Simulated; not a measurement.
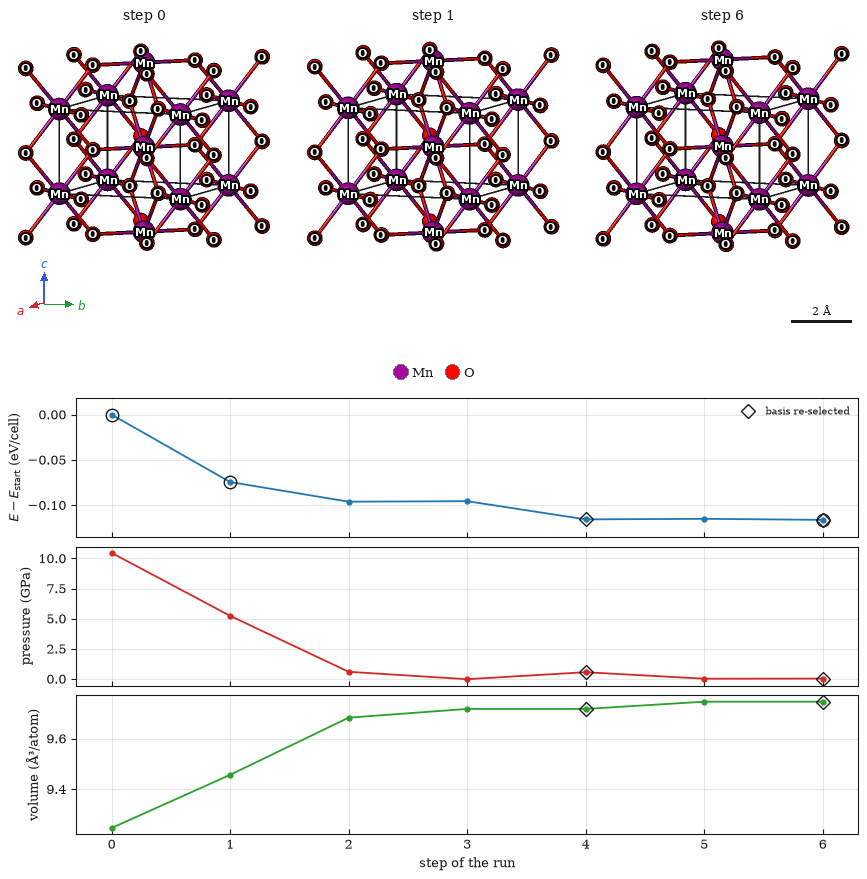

Frames of a relaxation of solid MnO₂ (set up in P4_2/mnm) (coarse preliminary run), marked on the history of the run. A ball-and-stick model of the cell of the calculation, seen slightly off an axis.

Computed with DFT PBE+U, scalar-relativistic, plane waves, PAW.

Input file:
```yaml
crystal:
  lattice:
    - [4.396, 0.0, 0.0]
    - [0.0, 4.396, 0.0]
    - [0.0, 0.0, 2.871]
  atoms:
    - { symbol: Mn, position: [0.0, 0.0, 0.0], spin: 2.91 }
    - { symbol: Mn, position: [0.5, 0.5, 0.5], spin: 2.91 }
    - { symbol: O, position: [0.302, 0.302, 0.0] }
    - { symbol: O, position: [0.198, 0.802, 0.5] }
    - { symbol: O, position: [0.698, 0.698, 0.0] }
    - { symbol: O, position: [0.802, 0.198, 0.5] }
basis:
  ecutwfc: 420
kpoints:
  mp_grid: { grid: [4, 4, 8] }
hamiltonian:
  xc: pbe
  hubbard: { sites: [{ species: Mn, l: d, u_eff: 3.9 }] }
scf:
  occupations: { method: gaussian, width: 0.1 }
output:
  forces: true
  stress: true
  eigenvalues: true
  populations: true
magnetization:
  spin_polarized: true
relax:
  adjacent_minimum: "off"
  f_tol: 0.05
  max_steps: 80
  cell: { stress_tol: 0.5 }
```

Command:
```bash
dft run input.yaml --threads 1 --pin off --max-ram 2560MiB --backend cpu --events-out ev --progress --plain --runs-dir out
```

Q: Describe the path.

A: The largest moves relative to the cell, 0.026 Å, are those of O3, O4, O5 and O6. O3 goes along [1 1 0]. Mn stays in place. The drawn cell changes as follows: a = b 4.396 → 4.458 Å (+1.4 %), c 2.871 → 2.943 Å (+2.5 %); the volume changes by +5.4 %. Some distances before and after: Mn1–O3 1.877 → 1.930 Å, Mn1–O4 1.891 → 1.913 Å. The space group stays P4_2/mnm (No. 136). Over 4 accepted moves (6 points after the start) the energy falls by 0.116 eV per cell of the calculation. Largest force component: 0.32 eV/Å at the start, 0.001 eV/Å at the end. Pressure: 10.46 GPa at the start and 0.03 GPa at the end. At 2 points the geometry stayed and the basis and grid were re-selected for the new cell (energy shift of 20.1 meV per cell of the calculation at most each time). Energy changes below include the shifts from bases selected anew. From step 0 to 1: volume +2.3 %, energy −74.5 meV per cell of the calculation. From step 1 to 6: volume +3.1 %, energy −41.8 meV per cell of the calculation.

```csv
step,"E − E(0), meV/atom","largest force component, eV/Å","pressure, GPa","volume, Å³/atom",note
0,0.00,0.3202,10.46,9.247,
1,-12.41,0.1533,5.23,9.457,
2,-16.03,0.0290,0.59,9.683,
3,-15.94,0.0012,-0.02,9.717,
4,-19.28,0.0017,0.56,9.717,"same geometry, new basis"
5,-19.18,0.0011,0.02,9.746,
6,-19.37,0.0010,0.03,9.746,"same geometry, new basis"
```

Timing: a run of the PBE+U cell relaxation behind this (6 atoms in its input) needed 68 s of wall time on one thread of Arm Neoverse V1, with a peak memory of 0.44 GiB. The host was shared, so the time is rough. The program was a development build.
